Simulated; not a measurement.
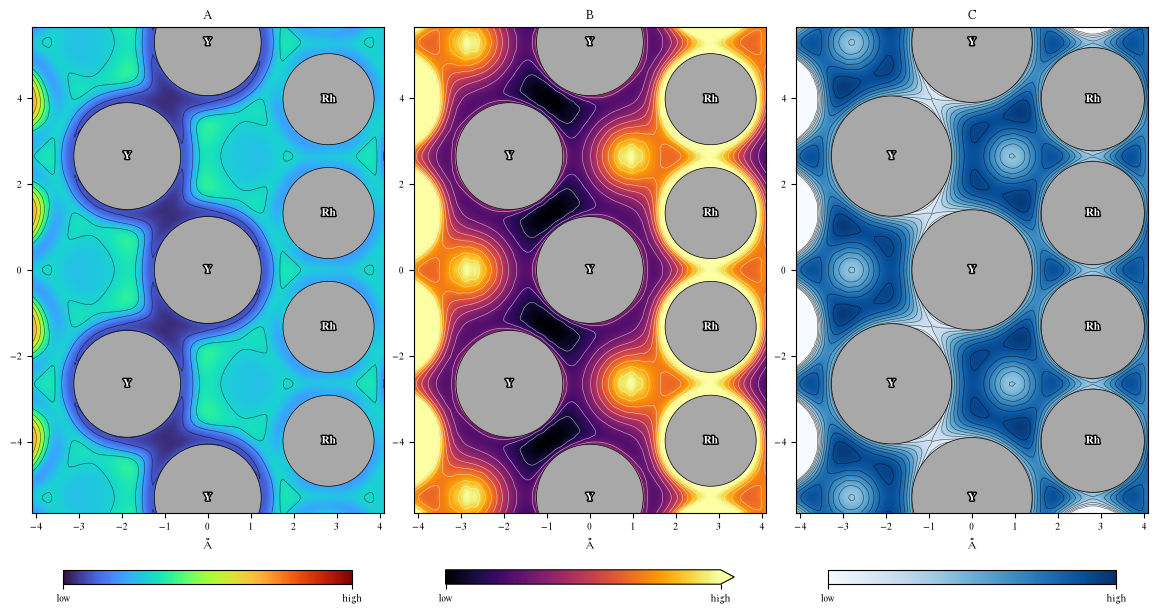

YRh2: 3 fields on the (011) plane of the conventional cell, with unlabelled colour scales. Grey discs cover the atomic cores.

Space group Fd-3m; computed without spin polarisation.

All numbers below come from DFT r2SCAN, scalar-relativistic, plane waves, PAW.

```yaml
crystal:
  lattice:
    - [7.49800, 0.00000, 0.00000]
    - [0.00000, 7.49800, 0.00000]
    - [0.00000, 0.00000, 7.49800]
  atoms:
    - { symbol: Y, position: [0.50000, 0.00000, 0.00000] }
    - { symbol: Y, position: [0.00000, 0.50000, 0.00000] }
    - { symbol: Y, position: [0.00000, 0.00000, 0.50000] }
    - { symbol: Y, position: [0.50000, 0.50000, 0.50000] }
    - { symbol: Y, position: [0.75000, 0.25000, 0.25000] }
    - { symbol: Y, position: [0.25000, 0.75000, 0.25000] }
    - { symbol: Y, position: [0.25000, 0.25000, 0.75000] }
    - { symbol: Y, position: [0.75000, 0.75000, 0.75000] }
    - { symbol: Rh, position: [0.12500, 0.12500, 0.12500] }
    - { symbol: Rh, position: [0.62500, 0.62500, 0.12500] }
    - { symbol: Rh, position: [0.62500, 0.12500, 0.62500] }
    - { symbol: Rh, position: [0.12500, 0.62500, 0.62500] }
    - { symbol: Rh, position: [0.12500, 0.37500, 0.37500] }
    - { symbol: Rh, position: [0.62500, 0.87500, 0.37500] }
    - { symbol: Rh, position: [0.62500, 0.37500, 0.87500] }
    - { symbol: Rh, position: [0.12500, 0.87500, 0.87500] }
    - { symbol: Rh, position: [0.37500, 0.37500, 0.12500] }
    - { symbol: Rh, position: [0.87500, 0.87500, 0.12500] }
    - { symbol: Rh, position: [0.87500, 0.37500, 0.62500] }
    - { symbol: Rh, position: [0.37500, 0.87500, 0.62500] }
    - { symbol: Rh, position: [0.37500, 0.12500, 0.37500] }
    - { symbol: Rh, position: [0.87500, 0.62500, 0.37500] }
    - { symbol: Rh, position: [0.87500, 0.12500, 0.87500] }
    - { symbol: Rh, position: [0.37500, 0.62500, 0.87500] }
```

> The panels show electron localisation function, electrostatic potential energy of an electron and valence pseudo-density in some order. Assign them.

Panel A: electron localisation function. Panel B: valence pseudo-density. Panel C: electrostatic potential energy of an electron (low next to the atoms, rising into the space between them). From the grid: Rh–Rh (2.65 Å): ρ at the midpoint is about 0.39 e/Å³; the ELF is about 0.25 at the midpoint; no shared electron pair shows on this line. Y–Rh (3.11 Å): ρ at the midpoint is about 0.18 e/Å³; the ELF is about 0.20 at the midpoint; no localised pair shows between them.

Run time: the r2SCAN single point behind this (6 atoms in its input) took 1.7 min of wall time on one thread of Arm Neoverse V1, with a peak memory of 0.8 GiB. Command: `dft run input.yaml --threads 1 --pin off --max-ram 2560MiB --backend cpu --events-out ev --progress --plain --runs-dir out`. The host was shared, and the program was a development build.
